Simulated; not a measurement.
# Geometry relaxation, with input and output: HgSe

System: HgSe (F-43m, 2 atoms in the cell).
Method: DFT PBEsol, scalar-relativistic, plane waves, PAW, no spin polarisation.

The structure derives from an entry of the Crystallography Open Database. It belongs to a series of runs on one base structure; here: the second end member. Figures and captions count atoms from 1; the log counts them from 0 in places.

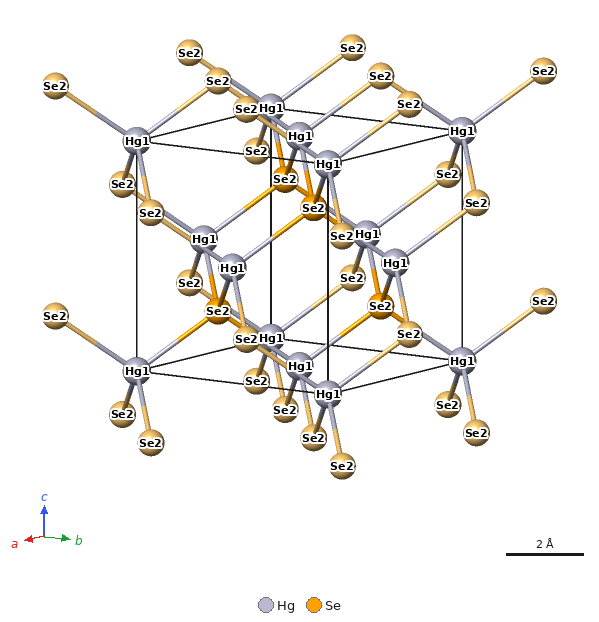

Figure 1. The input geometry (ball-and-stick view of the cell 4 times as large as that of the calculation, set on its symmetry axes, seen at an oblique angle; neighbours outside the cell are drawn fainter; atoms are numbered from 1 in the order of the input). Near neighbours in the crystal (not all of them lie inside the picture): Hg has 4 Se at 2.64 Å; Se has 4 Hg at 2.64 Å.

## The input
```yaml
crystal:
  lattice:
    - [0.0, 3.0518486612, 3.0518486612]
    - [3.0518486612, 0.0, 3.0518486612]
    - [3.0518486612, 3.0518486612, 0.0]
  atoms:
    - { symbol: Hg, position: [0.0, 0.0, 0.0] }
    - { symbol: Se, position: [0.25, 0.25, 0.25] }
basis:
  ecutwfc: 420
kpoints:
  mp_grid: { grid: [12, 12, 12] }
hamiltonian:
  xc: pbesol
scf:
  occupations: { method: gaussian, width: 0.1 }
output:
  forces: true
  stress: true
  eigenvalues: true
  write_density: true
  write_potential: true
  elf: true
  volumetric_format: npy
relax:
  adjacent_minimum: "off"
  f_tol: 0.005
  max_steps: 80
  cell: { stress_tol: 0.05 }
```

Machine: 2 threads of AMD EPYC (Zen 5), 192 GiB of memory available, shared host.

Launched with:
```bash
dft run input.yaml --threads 2 --pin off --max-ram 5120MiB --backend cpu --events-out ev --progress --plain --runs-dir out
```

## Log
```
Engine: dft, x86_64-unknown-linux-gnu
Pseudopotentials: kind: paw
Pseudopotential: Hg, paw, valence charge 20, recommended cutoff 420 eV (normal), Hg.paw
Pseudopotential: Se, paw, valence charge 16, recommended cutoff 420 eV (normal), Se.paw
Functional definition: PBEsol
  exchange = pbesol_x
  correlation = pbesol_c
Crystal: 2 atoms, lattice volume = 56.848 Å³
Basis set: ecut = 420 eV, 1139 PW (Γ), exchange–correlation on 60×60×60 points (8 copies of the dense FFT grid, shifted against one another)
Bands: 22, of which v1, the nominal top of the filled ones, is band 18 counted from 1 (17 counted from 0)
Symmetry: 24 space group operations
Space group: F-43m (ITA 216), of the structure as read, at distance tolerance 3.8e-5 Å
k-points: 72 of 1728 (time reversal used)
Non-local potential: Hg, projectors of the file, l = 0: 3, l = 1: 2, l = 2: 2, l = 3: 1
Non-local potential: Se, projectors of the file, l = 0: 2, l = 1: 2, l = 2: 3, l = 3: 1
PAW form: soft (Blöchl's): semilocal exchange-correlation on the pseudo side does not see the compensation charge
PAW frozen core: Hg, regenerated for the run's functional, and the local potential with it (the file was generated under x = pbe(κ = 0.804, μ = 0.2195149727645171), c = pbe(β = 0.06672455060314922))
PAW frozen core: Se, regenerated for the run's functional, and the local potential with it (the file was generated under x = pbe(κ = 0.804, μ = 0.2195149727645171), c = pbe(β = 0.06672455060314922))
PAW one-centre angular grid: Hg, 590 points (default); XC on 64 Gauss nodes
PAW one-centre angular grid: Se, 590 points (default); XC on 64 Gauss nodes
Initial density: superposition of atomic densities (neutral atoms: chi_scale 0, normalization atom), corrected by the library's trained network
Initial wavefunctions: pseudopotential atomic-orbital guess
Functional: x = pbesol(κ = 0.804, μ = 0.12345679012345678), c = pbesol(β = 0.046)
SCF iter   1: F=—  HF=-19092.630515 eV  |F-HF|=—  |Δ(HF+E_count)|=         —  Δρ=3.42e-3  dr2=1.06e-2  ethr=1.77e-3  ⟨swp⟩=5.6  Hψ=6749  notcnv=0
preconditioner: auto → none  [insulator: Δε(μ)=0.320 eV  Ē_g=11.165 eV  σ=0.100 eV  W_gap=0.82  n_scr=14 (ndim 8)  ℏωp=20.9 eV  f_vac=0.199  D(μ)=0.03/eV (n_scr^D=0)  ε∞_Penn≈4.5]
SCF iter   2: F=—  HF=-19092.628304 eV  |F-HF|=—  |Δ(HF+E_count)|=   2.21e-3  Δρ=1.05e-3  dr2=4.04e-4  ethr=2.94e-5  ⟨swp⟩=2.0  Hψ=3014  notcnv=0
SCF iter   3: F=—  HF=-19092.628373 eV  |F-HF|=—  |Δ(HF+E_count)|=   6.91e-5  Δρ=5.22e-4  dr2=1.09e-4  ethr=1.12e-6  ⟨swp⟩=2.0  Hψ=2593  notcnv=0
SCF iter   4: F=—  HF=-19092.628433 eV  |F-HF|=—  |Δ(HF+E_count)|=   5.97e-5  Δρ=1.84e-4  dr2=1.88e-5  ethr=3.02e-7  ⟨swp⟩=2.0  Hψ=2222  notcnv=0
SCF iter   5: F=—  HF=-19092.628436 eV  |F-HF|=—  |Δ(HF+E_count)|=   3.90e-6  Δρ=2.95e-5  dr2=4.03e-7  ethr=5.22e-8  ⟨swp⟩=2.0  Hψ=2161  notcnv=0
SCF iter   6: F=-19092.628437 eV  HF=-19092.628437 eV  |F-HF|=4.90e-8  |Δ(HF+E_count)|=   4.86e-7  Δρ=9.00e-6  dr2=2.15e-8  ethr=2.78e-10  ⟨swp⟩=9.3  Hψ=10907  notcnv=0
SCF 1 converged in 6 iterations: F = -19092.628437 eV  dr2 = 2.15e-8
  greatest PAW one-centre occupation: 1.000 electrons in one spin orbital (limit 2), on the Hg atom at site 0 (counted from 0), in its partial waves of l = 0
relax step   1: F+E_penalty+E_count = -19092.62843699 eV  Δ(F+E_penalty+E_count) = +0.000e0 eV  max|allowed force component| = 9.252e-17 eV/Å  Δτ_max = 0.0000 Å  P = +0.765 GPa  Ω = 56.848 Å³  (6 SCF iters, dr2 threshold 1.00e-7 eV, accepted)
Crystal: 2 atoms, lattice volume = 57.951 Å³
Initial density: handed on by an earlier stage of this run
Initial wavefunctions: those handed on with the density
iter 1 solved again at ethr=2.02e-7 eV; its pass at ethr=3.10e-3 eV (dr2=7.27e-5 eV) is discarded
SCF iter   1: F=—  HF=-19092.629983 eV  |F-HF|=—  |Δ(HF+E_count)|=         —  Δρ=4.69e-4  dr2=8.77e-5  ethr=2.02e-7  ⟨swp⟩=2.3  Hψ=9783  notcnv=0
preconditioner: auto → none  [insulator: Δε(μ)=0.324 eV  Ē_g=11.087 eV  σ=0.100 eV  W_gap=0.83  n_scr=14 (ndim 8)  ℏωp=20.7 eV  f_vac=0.194  D(μ)=0.03/eV (n_scr^D=0)  ε∞_Penn≈4.5]
SCF iter   2: F=—  HF=-19092.629967 eV  |F-HF|=—  |Δ(HF+E_count)|=   1.66e-5  Δρ=1.83e-4  dr2=1.45e-5  ethr=2.02e-7  ⟨swp⟩=2.3  Hψ=2463  notcnv=0
SCF iter   3: F=—  HF=-19092.629965 eV  |F-HF|=—  |Δ(HF+E_count)|=   1.12e-6  Δρ=8.73e-5  dr2=3.34e-6  ethr=4.03e-8  ⟨swp⟩=2.0  Hψ=2159  notcnv=0
SCF iter   4: F=-19092.629965 eV  HF=-19092.629965 eV  |F-HF|=5.47e-8  |Δ(HF+E_count)|=   3.31e-8  Δρ=1.21e-5  dr2=9.05e-8  ethr=5.56e-10  ⟨swp⟩=6.5  Hψ=10735  notcnv=0
SCF 2 converged in 4 iterations: F = -19092.629965 eV  dr2 = 9.05e-8
relax step   2: F+E_penalty+E_count = -19092.62996539 eV  Δ(F+E_penalty+E_count) = -1.528e-3 eV  max|allowed force component| = 3.007e-17 eV/Å  Δτ_max = 0.0000 Å  P = -0.249 GPa  Ω = 57.951 Å³  energy of the carried Pulay correction = -1.823e-4 eV  (4 SCF iters, dr2 threshold 2.00e-7 eV, accepted)
Crystal: 2 atoms, lattice volume = 57.677 Å³
iter 1 solved again at ethr=1.78e-8 eV; its pass at ethr=3.10e-3 eV (dr2=6.43e-6 eV) is discarded
SCF iter   1: F=—  HF=-19092.630231 eV  |F-HF|=—  |Δ(HF+E_count)|=         —  Δρ=1.13e-4  dr2=5.13e-6  ethr=1.78e-8  ⟨swp⟩=3.0  Hψ=8804  notcnv=0
preconditioner: auto → none  [insulator: Δε(μ)=0.325 eV  Ē_g=11.106 eV  σ=0.100 eV  W_gap=0.83  n_scr=14 (ndim 8)  ℏωp=20.7 eV  f_vac=0.193  D(μ)=0.03/eV (n_scr^D=0)  ε∞_Penn≈4.5]
SCF iter   2: F=—  HF=-19092.630230 eV  |F-HF|=—  |Δ(HF+E_count)|=   7.88e-7  Δρ=4.39e-5  dr2=8.69e-7  ethr=1.43e-8  ⟨swp⟩=2.1  Hψ=2270  notcnv=0
SCF iter   3: F=—  HF=-19092.630230 eV  |F-HF|=—  |Δ(HF+E_count)|=   1.71e-7  Δρ=2.14e-5  dr2=1.93e-7  ethr=4.29e-10  ⟨swp⟩=9.3  Hψ=11539  notcnv=0
SCF iter   4: F=-19092.630230 eV  HF=-19092.630230 eV  |F-HF|=8.33e-10  |Δ(HF+E_count)|=   3.12e-8  Δρ=2.34e-6  dr2=2.30e-9  ethr=4.29e-10  ⟨swp⟩=7.9  Hψ=9226  notcnv=0
SCF 3 converged in 4 iterations: F = -19092.630230 eV  dr2 = 2.30e-9
relax step   3: F+E_penalty+E_count = -19092.63023011 eV  Δ(F+E_penalty+E_count) = -2.647e-4 eV  max|allowed force component| = 4.106e-17 eV/Å  Δτ_max = 0.0000 Å  P = -0.007 GPa  Ω = 57.677 Å³  energy of the carried Pulay correction = -1.373e-4 eV  (4 SCF iters, dr2 threshold 1.54e-7 eV, accepted)
Initial wavefunctions: pseudopotential atomic-orbital guess (no wavefunctions were taken with the density)
iter 1 solved again at ethr=1.44e-7 eV; its pass at ethr=3.10e-3 eV (dr2=5.18e-5 eV) is discarded
SCF iter   1: F=—  HF=-19092.625459 eV  |F-HF|=—  |Δ(HF+E_count)|=         —  Δρ=6.35e-4  dr2=9.21e-6  ethr=1.44e-7  ⟨swp⟩=3.0  Hψ=10779  notcnv=0
preconditioner: auto → none  [insulator: Δε(μ)=0.327 eV  Ē_g=11.113 eV  σ=0.100 eV  W_gap=0.83  n_scr=14 (ndim 8)  ℏωp=20.7 eV  f_vac=0.193  D(μ)=0.03/eV (n_scr^D=0)  ε∞_Penn≈4.5]
SCF iter   2: F=—  HF=-19092.629193 eV  |F-HF|=—  |Δ(HF+E_count)|=   3.73e-3  Δρ=3.19e-4  dr2=2.51e-6  ethr=2.56e-8  ⟨swp⟩=2.4  Hψ=2265  notcnv=0
SCF iter   3: F=—  HF=-19092.630028 eV  |F-HF|=—  |Δ(HF+E_count)|=   8.34e-4  Δρ=1.72e-4  dr2=6.80e-7  ethr=6.96e-9  ⟨swp⟩=2.0  Hψ=2237  notcnv=0
SCF iter   4: F=—  HF=-19092.630353 eV  |F-HF|=—  |Δ(HF+E_count)|=   3.25e-4  Δρ=2.15e-5  dr2=4.90e-8  ethr=1.89e-9  ⟨swp⟩=2.0  Hψ=2237  notcnv=0
SCF iter   5: F=—  HF=-19092.630358 eV  |F-HF|=—  |Δ(HF+E_count)|=   4.63e-6  Δρ=5.76e-6  dr2=2.25e-8  ethr=1.36e-10  ⟨swp⟩=2.0  Hψ=2596  notcnv=0
SCF iter   6: F=—  HF=-19092.630358 eV  |F-HF|=—  |Δ(HF+E_count)|=   2.67e-8  Δρ=8.30e-7  dr2=3.50e-10  ethr=6.24e-11  ⟨swp⟩=2.0  Hψ=2161  notcnv=0
SCF iter   7: F=-19092.630358 eV  HF=-19092.630358 eV  |F-HF|=5.09e-11  |Δ(HF+E_count)|=  7.24e-10  Δρ=1.61e-7  dr2=1.55e-11  ethr=1.00e-12  ⟨swp⟩=4.2  Hψ=7936  notcnv=0
SCF 4 converged in 7 iterations: F = -19092.630358 eV  dr2 = 1.55e-11
relax step   4: F+E_penalty+E_count = -19092.63035789 eV  Δ(F+E_penalty+E_count) = -1.278e-4 eV  max|allowed force component| = 3.759e-17 eV/Å  Δτ_max = 0.0000 Å  P = -0.008 GPa  Ω = 57.677 Å³  stress off target by 8.44e-3 GPa  SCF on the basis re-selected at this cell (its energy is not comparable with the rows above)  (7 SCF iters)
```

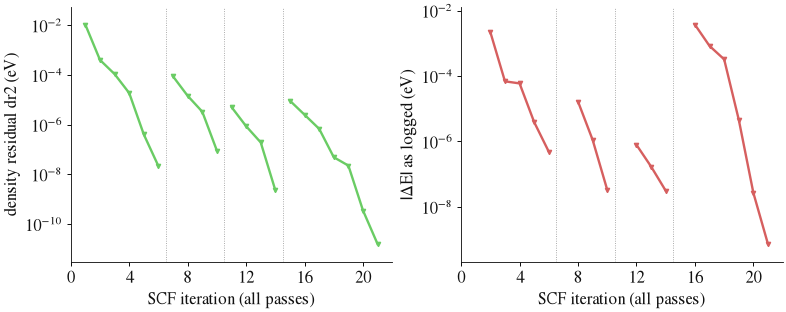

Figure 2. Convergence of the self-consistent field: density residual dr2 and size of the energy change against the SCF iteration. The dotted lines part the SCF passes of the relaxation: geometry steps, rejected trials and re-solves on a re-selected basis. The passes take 6, 4, 4 and 7 iterations.

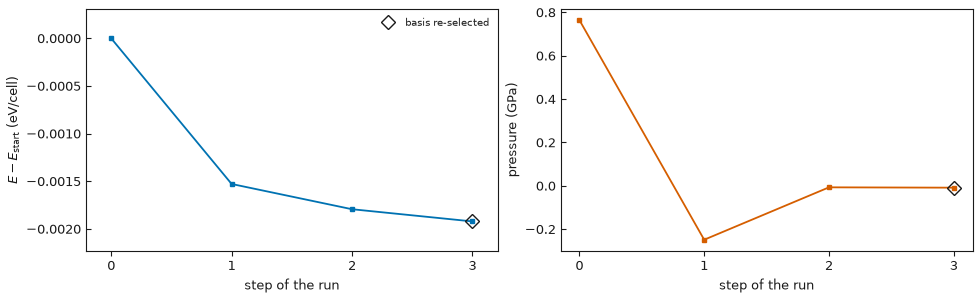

Figure 3. Progress of the relaxation, step by step (the first geometry is step 0 here and step 1 in the log). No atom moves by more than 0.005 Å relative to the cell. The volume changes by +1.5 %, with a = b = c 6.104 → 6.133 Å (+0.5 %). Distances before and after: Hg1–Se2 2.643 → 2.656 Å. The space group stays F-43m (No. 216). After 2 geometry steps the energy has fallen by 1.8 meV per cell of the calculation. All forces vanish by symmetry, so only the cell relaxes. Pressure: 0.76 GPa at the start and −0.01 GPa at the end. A last SCF at the same geometry on a re-selected plane-wave basis shifts the energy by −0.1 meV per cell of the calculation. (Atoms are counted from 1 in the order of the input.)

```
basis re-selected at this cell: Δ(F+E_penalty+E_count) = -1.278e-4 eV, ΔP = -0.002 GPa vs the last step (what re-selecting the basis moved, of the pressure what is left beyond the Pulay correction that the steps carried, after the strain that the cell walked since its last selection, with what the two solves' SCF thresholds leave and, on support functions, any second-order correction that the steps lacked; it is no measure of the basis error at this ecutwfc). This SCF's stress stands 8.44e-3 GPa from its target on what of the cell is left free (relax.cell.stress_tol is 5.00e-2 GPa) and its largest allowed force component is 3.76e-17 eV/Å (relax.f_tol is 5.00e-3 eV/Å): within both
SCF converged after 7 iterations
Free energy (F): -19092.630358 eV
Harris-Foulkes:  -19092.630358 eV  (|F-HF|=5.09e-11)
Internal energy: -19092.630197 eV  (E = F + TS)
E sigma→0 (E₀):  -19092.630277 eV
Entropy (-TS):   -0.000161 eV (-0.081 meV/atom)
Fermi energy:    8.376589 eV
--- Per-component energies (eV) ---
  E_band       = -887.870036
  E_kinetic    = 721.156866
  E_local      = -5843.519763  (includes V_loc(G=0)·N_el)
  E_nonlocal   = -515.506513
  E_hartree    = 2667.034224
  E_xc         = -321.348093
  E_vxc        = -358.577250  (∫ρ·V_xc dr)
  E_paw        = -11668.558068  (= ΣΔE_a)
  E_vpaw       = -225.492334  (= ΣTr[D̂ρ^β])
  E_aug_tail   = 0.000300  (compensation charges beyond the density's cutoff)
  E_ewald      = -4133.226252
  E_core_change = 1.337102  (= ΣΔE_core)
  E_smearing   = -0.000161  (= −TS)
  E_closure    = 0.000000  (closes the sum)
  Σ components = -19092.630358   (vs F -19092.630358, Δ=0.00e0)
--- Forces (eV/Å), atoms counted from 1 ---
  atom   1  Hg    -0.00000000    -0.00000000    -0.00000000
  atom   2  Se    -0.00000000     0.00000000     0.00000000
  max |Σ_I F_I| component: 2.31e-17 eV/Å
--- Stress (GPa, compression-positive) ---
       -0.008440       0.000000       0.000000
        0.000000      -0.008440       0.000000
        0.000000       0.000000      -0.008440
  P = ⅓ Tr σ = -0.0084 GPa (-0.084 kbar)
--- Band table (eV; the first three rows and the last of 72) ---
  k-point 0: bands = ["-106.1195", "-54.5302", "-54.5302", "-54.5302", "-39.1839", "-39.1839", "-39.1839", "-39.1809", "-39.1809", "-5.0060", "1.2886", "1.2886", "1.2886", "1.9979", "1.9979", "7.2505", "8.3082", "8.3082", "8.3082", "13.7691", "13.7691", "13.7691"]
  k-point 1: bands = ["-106.1195", "-54.5302", "-54.5302", "-54.5302", "-39.1840", "-39.1839", "-39.1839", "-39.1809", "-39.1809", "-4.9770", "1.2997", "1.3021", "1.3021", "1.9966", "1.9966", "6.8047", "8.2374", "8.2374", "8.6335", "13.5403", "13.8689", "13.8689"]
  k-point 2: bands = ["-106.1195", "-54.5303", "-54.5302", "-54.5302", "-39.1840", "-39.1839", "-39.1839", "-39.1809", "-39.1809", "-4.8966", "1.3377", "1.3377", "1.3447", "1.9955", "1.9955", "5.9864", "8.0523", "8.0523", "9.0638", "13.3345", "14.1109", "14.1109"]
  k-point 71: bands = ["-106.1195", "-54.5305", "-54.5304", "-54.5304", "-39.1841", "-39.1840", "-39.1839", "-39.1808", "-39.1808", "-4.3957", "1.5704", "1.6661", "1.9252", "1.9444", "2.5739", "3.1207", "5.6654", "5.9608", "11.8255", "13.3558", "14.2795", "15.6553"]
--- Relaxed structure (3 steps of the walk, 3 accepted, 1 SCFs on fresh bases) ---
  F+E_penalty+E_count = -19092.63035789 eV   max|allowed force component| = 3.759e-17 eV/Å   (the final SCF, on the basis selected at the relaxed cell)
  cell:  # Å, volume = 57.6769 Å³
    - [1.2605074642315537e-33, 3.0666017095109375, 3.0666017095109375]
    - [3.0666017095109375, 4.705456649597056e-33, 3.0666017095109375]
    - [3.0666017095109375, 3.0666017095109375, 5.72114741068558e-33]
  atoms:
    - { symbol: Hg, position: [-1.1505522483318641e-33, 7.899878099887546e-34, 1.2294359905400192e-33] }
    - { symbol: Se, position: [0.24999999999999997, 0.24999999999999997, 0.24999999999999997] }
```

## Trajectory as extended XYZ (Å, eV, eV/Å), 4 frames, from step=1 to step=4
```
2
Lattice="0.0000 3.0518 3.0518 3.0518 0.0000 3.0518 3.0518 3.0518 0.0000" Properties=species:S:1:pos:R:3:forces:R:3 step=1 energy=-19092.62844 pressure_GPa=0.76
Hg    0.0000    0.0000    0.0000    0.0000   0.0000   0.0000
Se    1.5259    1.5259    1.5259    0.0000   0.0000   0.0000
2
Lattice="0.0000 3.0715 3.0715 3.0715 0.0000 3.0715 3.0715 3.0715 0.0000" Properties=species:S:1:pos:R:3:forces:R:3 step=2 energy=-19092.62997 pressure_GPa=-0.25
Hg    0.0000    0.0000    0.0000    0.0000   0.0000   0.0000
Se    1.5357    1.5357    1.5357    0.0000   0.0000   0.0000
2
Lattice="0.0000 3.0666 3.0666 3.0666 0.0000 3.0666 3.0666 3.0666 0.0000" Properties=species:S:1:pos:R:3:forces:R:3 step=3 energy=-19092.63023 pressure_GPa=-0.01
Hg    0.0000    0.0000    0.0000    0.0000   0.0000   0.0000
Se    1.5333    1.5333    1.5333    0.0000   0.0000   0.0000
2
Lattice="0.0000 3.0666 3.0666 3.0666 0.0000 3.0666 3.0666 3.0666 0.0000" Properties=species:S:1:pos:R:3:forces:R:3 step=4 energy=-19092.63036 pressure_GPa=-0.01
Hg    0.0000    0.0000    0.0000    0.0000   0.0000   0.0000
Se    1.5333    1.5333    1.5333    0.0000   0.0000   0.0000
```

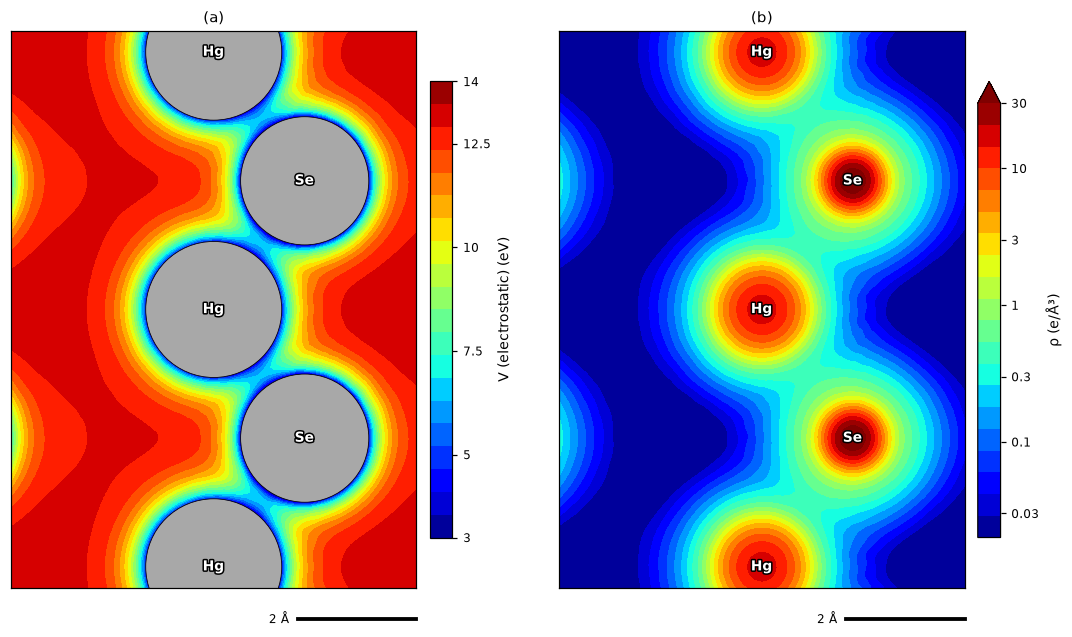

Figure 4. (a) electrostatic potential energy of an electron; (b) valence charge density (pseudo) on the (110) plane of the conventional cell. Grey discs, where drawn, cover atomic cores. The section cuts through Hg and Se sites. Hg–Se (2.66 Å): ρ at the midpoint is about 0.41 e/Å³. Away from the nuclei the density in this plane falls to 0.009 e/Å³ at its lowest. Outside the cores the potential energy rises away from the atoms and is highest about 2.6 Å from the nearest atoms; outside the discs it spans about 10 eV, and its zero is arbitrary. The fields are those of the smooth PAW valence density.

## Key numbers

| quantity | value |
| --- | --- |
| outcome | converged |
| space group (tolerance 0.01 Å) | F-43m (216) |
| electrons treated | 36 |
| free energy | −19092.6304 eV |
| Fermi energy | 8.377 eV |
| gap on the k-point mesh | none (metallic) |
| pressure | −0.01 GPa |
| final volume | 57.68 Å³ |
| largest force (length of the vector) at the end | under 0.001 eV/Å |
| final cell | a = 4.337 Å, b = 4.337 Å, c = 4.337 Å, α = 60.00°, β = 60.00°, γ = 60.00° |
| wall time | 6.8 s (CPU time 13 s) |
| peak memory | 0.49 GiB |

## Remarks

Spin–orbit coupling is left out, which matters for Hg.
